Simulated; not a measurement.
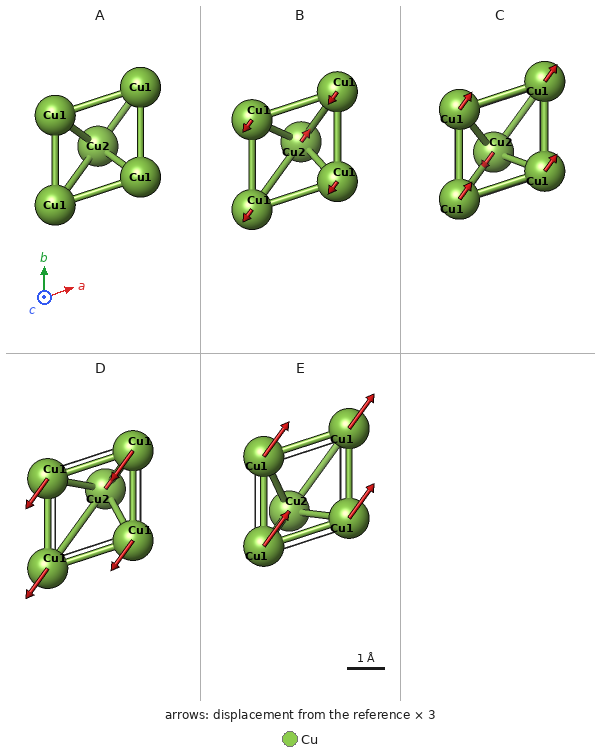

A scan of solid Cu (I4/mmm): a normal mode of wave vector (0, 1/2, 0) of the primitive cell, folded into a doubled cell, is frozen in with the cell fixed, the amplitude being the largest displacement of an atom. Style: ball-and-stick. Shown: the cell of the calculation, along the c axis. Red arrows: displacements from the reference.

The calculation used DFT PBEsol, scalar-relativistic, plane waves, PAW. (plane-wave cutoff 420 eV; k-point mesh 20 × 20 × 12; occupations gaussian; smearing width 0.15 eV; no spin polarisation). Energies (free energies at the smearing named) are counted from the cell as listed in its source, which wasn't relaxed.

Order these geometries by energy, lowest first.

Lowest first: A (the amplitude 0.00 Å, 0.0 meV/cell), B (the amplitude 0.15 Å, 10.9 meV/cell), C (the amplitude −0.20 Å, 23.3 meV/cell), D (the amplitude 0.35 Å, 135.7 meV/cell), E (the amplitude −0.40 Å, 212.9 meV/cell). Over the whole scan: the harmonic wavenumber of the mode is 38 cm⁻¹, a stable vibration. The lowest computed point lies at the amplitude 0.00 Å (0.0 meV/cell). The well is symmetric. At the highest point the shortest interatomic distance is 2.28 Å, against 2.46 Å in the reference. The distortion takes the space group from I4/mmm to C2/m.

Wall time of the runs, where recorded: PBEsol single point (9 runs, 2 atoms), 15 to 23 s each; PBEsol phonon run, 98 s. They ran on 2 threads of Intel Xeon Platinum 8488C (Sapphire Rapids). Launch command: `dft run input.yaml --threads 2 --pin off --max-ram 5120MiB --backend cpu --events-out ev --progress --plain --runs-dir out`. Each time covers all that its run computed. The hosts were shared with other jobs. The program was a development build.
